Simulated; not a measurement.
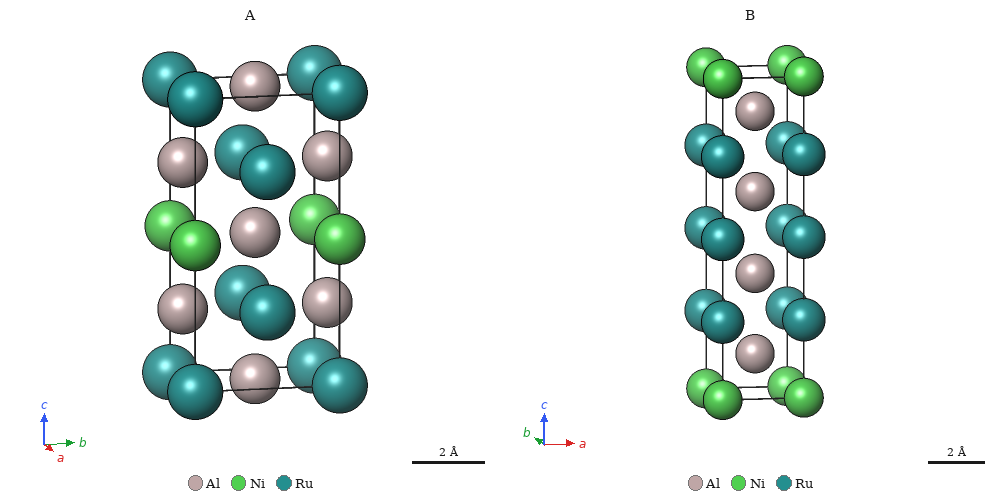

Two structures of Al4NiRu3, each relaxed to rest (conventional cells in solid outline, small ones repeated, not to one scale). Method: DFT PBE, scalar-relativistic, plane waves, PAW, without spin polarisation (spin-restricted runs, not always the ground states).

Identify the two structures.

Answer. A: 8 atoms a cell on a primitive orthorhombic lattice, Pmmm. B: 8 atoms a cell on a primitive tetragonal lattice, P4/mmm.

Which structure wins energetically, and by what margin?

Answer. A is lower, by 27 meV/atom at this level of theory (energies at zero smearing). Volumes: A 13.2, B 13.2 Å³/atom.

Of two timed runs behind this (PBE cell relaxation), the shorter took 38 s of wall time and the longer 59 s, on 2 threads of AMD EPYC 7R43 (Zen 3) or AMD EPYC 9R45 (Zen 5). Shared hosts; development build.
